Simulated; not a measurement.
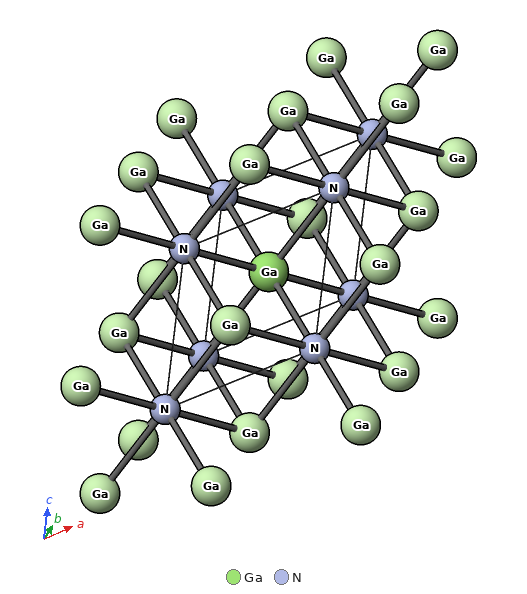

Ball-and-stick drawing of the structure, looking slightly off an axis. Atoms at the boundary of the simulation cell (the box) are drawn once for each face, edge or corner they touch. Bonds that leave the box are completed with the atoms at their other ends, in fainter colours.

```
CELL_PARAMETERS angstrom
0.00000 2.01433 2.01433
2.01433 0.00000 2.01433
2.01433 2.01433 0.00000
ATOMIC_POSITIONS crystal
Ga 0.50000 0.50000 0.50000
N 0.00000 0.00000 0.00000
```

All computed values are from DFT, PAW plane waves, r2SCAN. Settings: plane waves up to 500 eV, 11×11×11 k-mesh, Fermi-Dirac smearing of 0.1 eV, no spin polarisation. The pressure of the cell is 45 GPa.

How charged are the atoms, by the Bader scheme?

Ga +1.82 e; N -1.82 e.

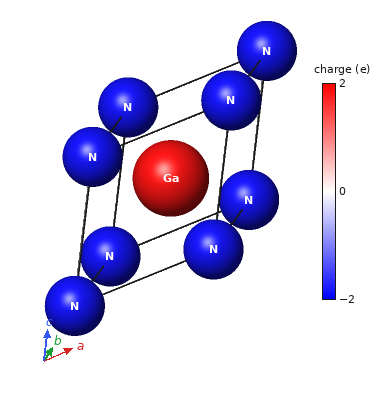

The atoms coloured by those charges.

Where the cell comes from: a structure as deposited in the Crystallography Open Database, scaled to 103.3 % of the listed volume. No relaxation was applied. The program was used for an electronic-structure calculation on it.

At this level of theory the cell isn't at rest (compressed, at 45 GPa), so its distances can differ from those at equilibrium, the more so the softer the solid.

Cost: the run behind this (2 atoms in its input) took 19 s of wall time on one thread (processor not recorded). The program was a development build.
